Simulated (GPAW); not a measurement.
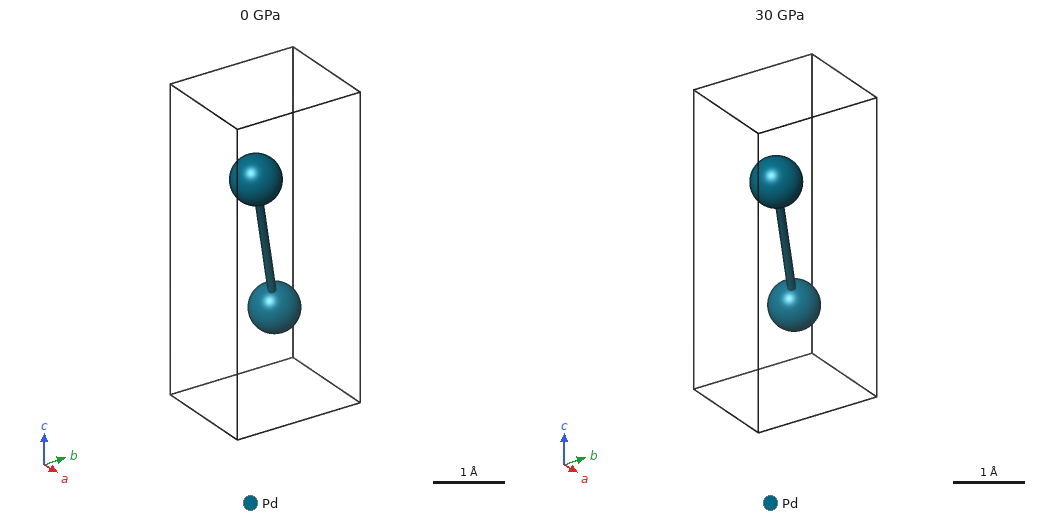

Pd, hexagonal close-packed (Mg type), space group P6₃/mmc (No. 194), relaxed (cell and atoms) under a series of hydrostatic pressures; the conventional cell is drawn at the lowest and the highest, to one scale (sticks follow a distance rule). The start was a structure listed in the Materials Project. This isn't the form of Pd at room conditions, which is fcc.

Alike in all runs: GPAW 26.7.0; functional PBEsol; potentials PAW data sets generated in the run's folder for this functional; cutoff 600 eV; k mesh 8 × 8 × 4 on the run's cell of 2 atoms; occupations fermi-dirac, width 0.05 eV; no spin polarisation; no spin-orbit coupling.

```tsv
pressure (GPa)	volume (Å³/atom)	a (Å)	c (Å)
-0.1	14.666	2.730	4.546
1.9	14.527	2.721	4.531
4.8	14.334	2.709	4.511
10.0	14.030	2.690	4.478
20.0	?	?	?
30.0	13.132	2.632	4.379
```

### What equation of state do the given rows imply, and what volume does it predict for the missing row?

The fit gives V0 = 14.66 Å³/atom, B0 = 201 GPa and B0′ = 5.5, which puts the volume at 20.0 GPa at 13.54 Å³/atom. The run gave volume 13.537 Å³/atom; a 2.658 Å; c 4.424 Å.

### Which axis yields most up to 30 GPa?

The axes shrink nearly alike: a −3.6 %, c −3.7 %, against −10.5 % in volume.

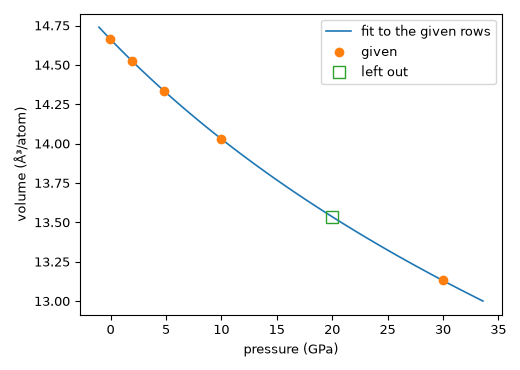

Volume against pressure, with the fit. The structure was kept in its own symmetry, so a change to another phase within this range wouldn't be seen.

Caveat: the grids may change between steps.

Timing: 6 timed runs behind this (PBEsol cell relaxation; inputs of 2 atoms) took 78 to 95 s of wall time each (median 88 s), on one thread of Intel Xeon Platinum 8375C (Ice Lake). The hosts were shared with other jobs.
